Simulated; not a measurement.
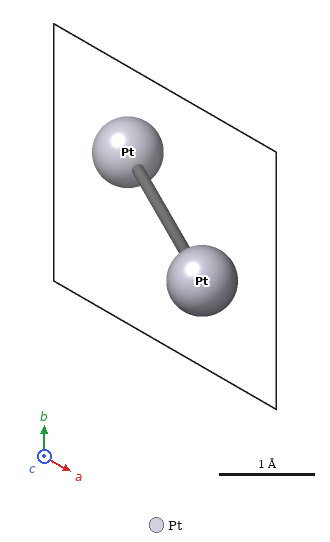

The structure as given in the input (ball-and-stick view of the cell of the calculation, along the c axis).

## Run report: Pt, phonon calculation

The run: phonon calculation of Pt (2 atoms in the cell). Method and program: DFT LDA, scalar-relativistic, plane waves, PAW, no spin polarisation.

The structure derives from a Materials Project entry. It belongs to a series of runs on one base structure; here: zone-centre phonons at 5 GPa.

### The input
```yaml
crystal:
  lattice:
    - [2.7076865919, 0.0, 0.0]
    - [-1.353843296, 2.3449253741, 0.0]
    - [0.0, 0.0, 4.6137825076]
  atoms:
    - { symbol: Pt, position: [0.6666666667, 0.3333333333, 0.75] }
    - { symbol: Pt, position: [0.3333333333, 0.6666666667, 0.25] }
basis:
  ecutwfc: 420
kpoints:
  mp_grid: { grid: [18, 18, 10] }
hamiltonian:
  xc: lda
scf:
  occupations: { method: fermi_dirac, width: 0.15 }
output:
  eigenvalues: true
phonons:
  method: dfpt
  eigenvectors: true
```

Run on 1 thread of AMD EPYC (Zen 3), 32 GiB of memory available, shared host.

Launched with:
```bash
dft run input.yaml --threads 1 --pin off --max-ram 3072MiB --backend cpu --events-out ev --progress --plain --runs-dir out
```

### Log
```
zone centre: on kpoints.mp_grid the ground state, and the responses unless they are solved on pairs of k-points, stand on 546 of the mesh's 3240 k-points, reduced under 4 symmetry operations, with k and −k counted as one. Each operation leaves every solved displacement unchanged or reverses it
Engine: dft, x86_64-unknown-linux-gnu
Pseudopotentials: kind: paw
Pseudopotential: Pt, paw, valence charge 18, recommended cutoff 420 eV (normal), Pt.paw
Functional definition: SPW92
  exchange = slater_x
  correlation = pw_c
Crystal: 2 atoms, lattice volume = 29.294 Å³
Basis set: ecut = 420 eV, 573 PW (Γ), exchange–correlation on 40×40×64 points (8 copies of the dense FFT grid, shifted against one another)
Bands: 22, of which v1, the nominal top of the filled ones, is band 18 counted from 1 (17 counted from 0)
Symmetry: 24 space group operations
k-points: 546 of 3240 (irreducible under 4 space group operations, time reversal used)
Non-local potential: Pt, projectors of the file, l = 0: 3, l = 1: 2, l = 2: 2, l = 3: 1
PAW form: soft (Blöchl's): semilocal exchange-correlation on the pseudo side does not see the compensation charge
PAW frozen core: Pt, regenerated for the run's functional, and the local potential with it (the file was generated under x = pbe(κ = 0.804, μ = 0.2195149727645171), c = pbe(β = 0.06672455060314922))
PAW one-centre angular grid: Pt, 590 points (default); XC on 64 Gauss nodes
Initial density: superposition of atomic densities (neutral atoms: chi_scale 0, normalization atom), corrected by the library's trained network
Initial wavefunctions: pseudopotential atomic-orbital guess
Functional: x = slater, c = lda
SCF iter   1: F=—  HF=-24489.961742 eV  |F-HF|=—  |Δ(HF+E_count)|=         —  Δρ=7.99e-3  dr2=8.50e-3  ethr=1.77e-3  ⟨swp⟩=4.9  Hψ=46928  notcnv=0
preconditioner: auto → Kerker (q_TF=auto, 2.824 Å⁻¹)  [metal: Δε(μ)=0.005 eV  Ē_g=9.796 eV  σ=0.150 eV  W_gap=0.01  n_scr=10 (ndim 8)  ℏωp=30.7 eV  f_vac=0.000  D(μ)=3.12/eV (n_scr^D=36)]
SCF iter   2: F=—  HF=-24489.961734 eV  |F-HF|=—  |Δ(HF+E_count)|=   7.98e-6  Δρ=4.24e-3  dr2=2.23e-3  ethr=2.36e-5  ⟨swp⟩=2.0  Hψ=19880  notcnv=0
SCF iter   3: F=—  HF=-24489.961289 eV  |F-HF|=—  |Δ(HF+E_count)|=   4.44e-4  Δρ=4.05e-4  dr2=2.19e-5  ethr=6.19e-6  ⟨swp⟩=2.0  Hψ=16629  notcnv=0
SCF iter   4: F=—  HF=-24489.961292 eV  |F-HF|=—  |Δ(HF+E_count)|=   2.63e-6  Δρ=8.30e-5  dr2=1.45e-6  ethr=6.08e-8  ⟨swp⟩=2.5  Hψ=20700  notcnv=0
SCF iter   5: F=—  HF=-24489.961293 eV  |F-HF|=—  |Δ(HF+E_count)|=   9.29e-7  Δρ=1.72e-5  dr2=5.54e-8  ethr=4.02e-9  ⟨swp⟩=1.2  Hψ=13171  notcnv=0
SCF iter   6: F=—  HF=-24489.961293 eV  |F-HF|=—  |Δ(HF+E_count)|=   1.53e-8  Δρ=3.99e-6  dr2=2.74e-9  ethr=1.54e-10  ⟨swp⟩=2.6  Hψ=19998  notcnv=0
SCF iter   7: F=—  HF=-24489.961293 eV  |F-HF|=—  |Δ(HF+E_count)|=  4.04e-10  Δρ=6.72e-7  dr2=5.69e-11  ethr=7.62e-12  ⟨swp⟩=2.5  Hψ=17874  notcnv=0
SCF iter   8: F=-24489.961293 eV  HF=-24489.961293 eV  |F-HF|=1.09e-11  |Δ(HF+E_count)|=    0.00e0  Δρ=1.43e-7  dr2=3.85e-12  ethr=1.00e-12  ⟨swp⟩=5.0  Hψ=50583  notcnv=0
SCF 1 converged in 8 iterations: F = -24489.961293 eV  dr2 = 3.85e-12
  greatest PAW one-centre occupation: 1.000 electrons in one spin orbital (limit 2), on the Pt atom at site 1 (counted from 0), in its partial waves of l = 0
DFPT response loops at Γ: preconditioner auto → Kerker (q_TF=auto, 2.824 Å⁻¹) (partly filled bands, converged f_vac=0.000); β = 1.00, the filter's whole step (`scf.mixing.beta` (0.50) is not read by the response loops under this deck's `scf.mixing.preconditioner`; to damp them name `kerker` or `kerker_dos`, under which they read `scf.mixing.beta`, and type it under 1.00, their step now; both keys bind the ground state too); Broyden in place of MSR1
SCF converged after 8 iterations
Free energy (F): -24489.961293 eV
Harris-Foulkes:  -24489.961293 eV  (|F-HF|=1.09e-11)
Internal energy: -24489.738275 eV  (E = F + TS)
E sigma→0 (E₀):  -24489.849784 eV
Entropy (-TS):   -0.223018 eV (-111.509 meV/atom)
Fermi energy:    23.959183 eV
--- Per-component energies (eV) ---
  E_band       = -242.393424
  E_kinetic    = 1279.768224
  E_local      = -2862.881440  (includes V_loc(G=0)·N_el)
  E_nonlocal   = 414.002303
  E_hartree    = 1061.991674
  E_xc         = -522.111416
  E_vxc        = -607.216299  (∫ρ·V_xc dr)
  E_paw        = -18355.553910  (= ΣΔE_a)
  E_vpaw       = -590.049972  (= ΣTr[D̂ρ^β])
  E_aug_tail   = 0.000322  (compensation charges beyond the density's cutoff)
  E_ewald      = -5505.881772
  E_core_change = 0.927739  (= ΣΔE_core)
  E_smearing   = -0.223018  (= −TS)
  E_closure    = -0.000000  (closes the sum)
  Σ components = -24489.961293   (vs F -24489.961293, Δ=0.00e0)
--- Band table (eV; the first three rows and the last of 546) ---
  k-point 0: bands = ["-74.7684", "-74.7375", "-29.0645", "-28.7139", "-28.7139", "-28.6547", "-28.6547", "-28.5969", "13.3271", "16.1243", "19.5915", "20.0702", "20.0702", "20.5224", "20.5224", "21.7399", "21.7399", "22.9723", "23.6688", "23.6688", "29.2995", "38.8147"]
  k-point 1: bands = ["-74.7676", "-74.7383", "-29.0534", "-28.7125", "-28.7125", "-28.6562", "-28.6562", "-28.6086", "13.4234", "16.1188", "19.5617", "20.0494", "20.0494", "20.4890", "20.4890", "21.8229", "21.8229", "22.5408", "23.6523", "23.6523", "29.8933", "38.5205"]
  k-point 2: bands = ["-74.7654", "-74.7405", "-29.0209", "-28.7083", "-28.7083", "-28.6604", "-28.6604", "-28.6426", "13.7044", "16.0854", "19.4843", "20.0075", "20.0075", "20.3988", "20.3988", "21.6011", "22.0451", "22.0451", "23.5937", "23.5937", "31.3276", "38.1286"]
  k-point 545: bands = ["-74.7215", "-74.7215", "-29.1040", "-29.1040", "-28.9025", "-28.9025", "-28.7194", "-28.7194", "17.5799", "17.5799", "18.8956", "18.8956", "19.9645", "19.9645", "21.2314", "21.2314", "24.0177", "24.0177", "26.9887", "26.9887", "33.1284", "33.1284"]
--- Phonons (Γ-DFPT): 2 representative perturbations + reference, on 546 of 3240 k-points (Σ response iterations 6) ---
  k mesh reduced under 4 symmetry operations, with k and −k counted as one. Each operation leaves every solved displacement unchanged or reverses it
  ASR residual: 3.443e-4 → 0.000e0 eV/Å²; symmetrization residual: 7.850e-10 eV/Å²
  ASR residual per site (eV/Å²): 3.44e-4 3.44e-4
  Γ frequencies (cm⁻¹): 0.00 0.00 0.00 40.22 40.22 194.26
  non-analytic LO–TO correction: not included (Born effective charges unavailable; polar crystals: no LO–TO splitting at Γ)
```

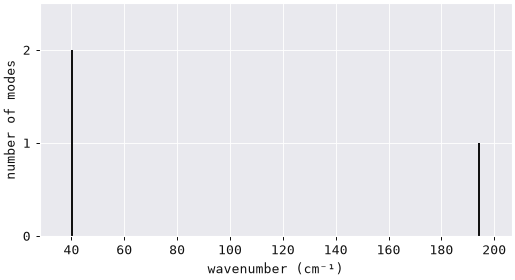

Optical phonons at the zone centre (no LO–TO term); neighbouring modes closer than 3 cm⁻¹ are counted in one stick. 3 modes from 40 to 194 cm⁻¹, none imaginary.

### Summary

| quantity | value |
| --- | --- |
| outcome | converged |
| space group (tolerance 0.01 Å) | P6₃/mmc (194) |
| electrons treated | 36 |
| free energy | −24489.9613 eV |
| Fermi energy | 23.959 eV |
| gap on the k-point mesh | none (metallic) |
| wall time | 92 s |
| peak memory | 1.2 GiB |

### Remarks

Results are sensitive to the k-point mesh. Spin–orbit coupling is left out, which matters for Pt.
